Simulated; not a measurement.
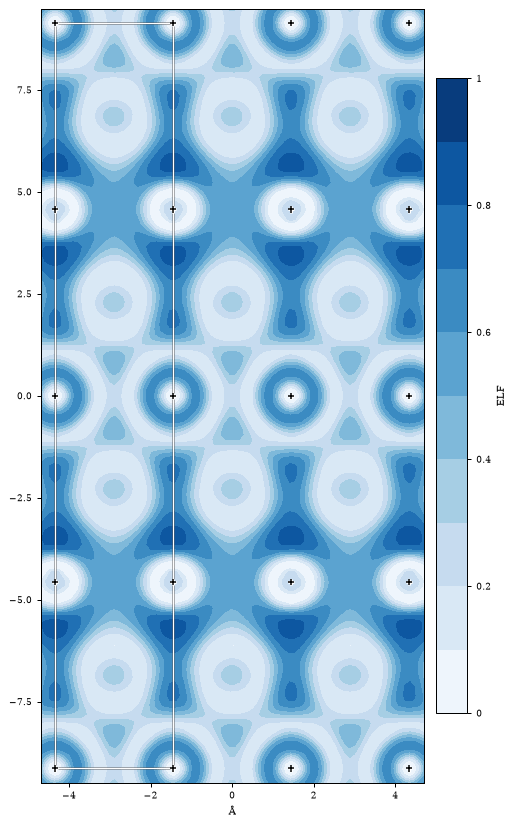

The ELF on a plane through atoms (crosses mark nuclei in the plane).

Computed with an electronic-structure code, DFT PBEsol, scalar-relativistic, plane waves, PAW.

Candidates:
A. Ti$_{3}$Al, a = 2.90 Å, b = 2.90 Å, c = 18.28 Å, α = 90.00°, β = 90.00°, γ = 120.00°. Space group P-6m2; a cell that goes back to a database of computed crystals (as listed there, or changed since), not necessarily the ambient phase; computed without spin polarisation.
B. Bi$_{2}$Te, a = 8.16 Å, b = 8.16 Å, c = 6.16 Å, α = 90.00°, β = 90.00°, γ = 90.00°. Space group I4₁/amd; a cell that goes back to a database of computed crystals (as listed there, or changed since), not necessarily the ambient phase.
C. W (slab), a = 3.15 Å, b = 3.15 Å, c = 23.31 Å, α = 90.00°, β = 90.00°, γ = 90.00°. Relaxed with some atoms or directions held in place (force components of up to 1.4 eV/Å remain).

Question: Which candidate gave the map?

Answer: Candidate A: Ti$_{3}$Al on the (100) plane of the calculation cell, which holds Ti and Al. Al–Al (2.90 Å): the ELF is about 0.55 at the midpoint. Ti–Ti (2.90 Å): the ELF is about 0.25 at the midpoint: no shared electron pair shows on this line.

Wall time of the runs: PBEsol single point (2 runs, 6 to 8 atoms), 17 to 55 s each on 2 threads of Intel Xeon Platinum 8175M (Skylake/Cascade Lake); PBEsol relaxation (5 atoms), 73 s on one thread of Intel Xeon Platinum 8259CL (Skylake/Cascade Lake). Each time covers all that its run computed. The hosts were shared with other jobs. The program was a development build.
